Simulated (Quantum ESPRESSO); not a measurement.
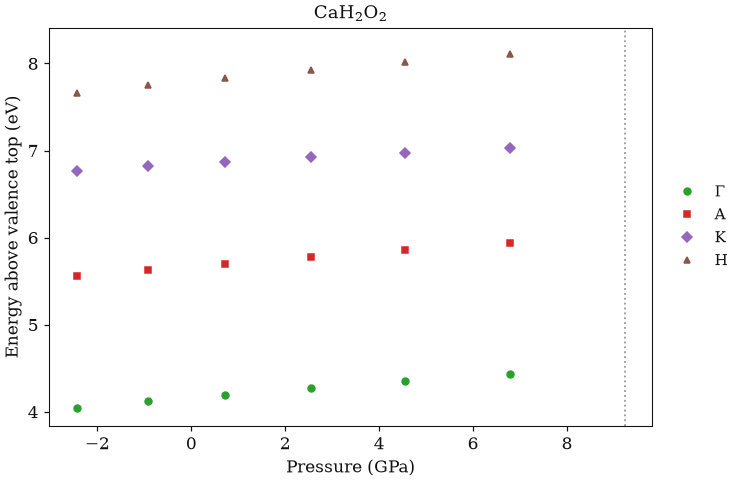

Lowest conduction level at each named k point, counted from the valence-band top at Γ. One run is left out (dotted line).

System: CaH2O2, space group P-3m1, 5 atoms in the cell. The cell is scaled at fixed shape and fractional positions. At 10.96 Å³/atom, a = 3.589 Å, c = 4.911 Å (hexagonal axes). Quantum ESPRESSO 7.5; PBE, SSSP 1.3 efficiency PBE, no spin polarisation, no spin-orbit coupling, 9×9×6 k mesh, 816 eV cutoff, Fermi-Dirac smearing of 0.05 eV.

```
pressure  Γ (eV)  A (eV)  K (eV)  H (eV)  volume (Å³/atom)
−2.4 GPa    4.05    5.56    6.77    7.66             11.61
−0.9 GPa    4.12    5.63    6.82    7.75             11.39
 0.7 GPa    4.19    5.70    6.87    7.84             11.18
 2.5 GPa    4.27    5.78    6.93    7.93             10.96
 4.6 GPa    4.35    5.85    6.98    8.02             10.74
 6.8 GPa    4.43    5.93    7.03    8.11             10.52
```

### Fill in the row for 9.2 GPa.

Fits through the other points give 4.54 eV at Γ (a straight line), 6.04 eV at A (a straight line), 7.10 eV at K (a straight line) and 8.20 eV at H (a parabola). The run itself gives 4.52, 6.02, 7.08 and 8.20 eV, within 0.02 eV of the estimates.

### What are the pressure coefficients?

Straight lines through the points have slopes of +40 at Γ, +39 at A, +26 at K and +46 at H (meV per GPa).

LDA, GGA and most meta-GGA functionals understate gaps. A mesh with an odd division misses points of the zone boundary, where a smaller gap can lie.

Timing: 7 timed runs behind this (PBE single point; inputs of 5 atoms) needed 53 to 70 s of wall time each (median 63 s), on one thread of Arm Neoverse V1. Launch command: `OMP_NUM_THREADS=1 pw.x -in pw.in > pw.out`. The hosts were shared with other jobs.
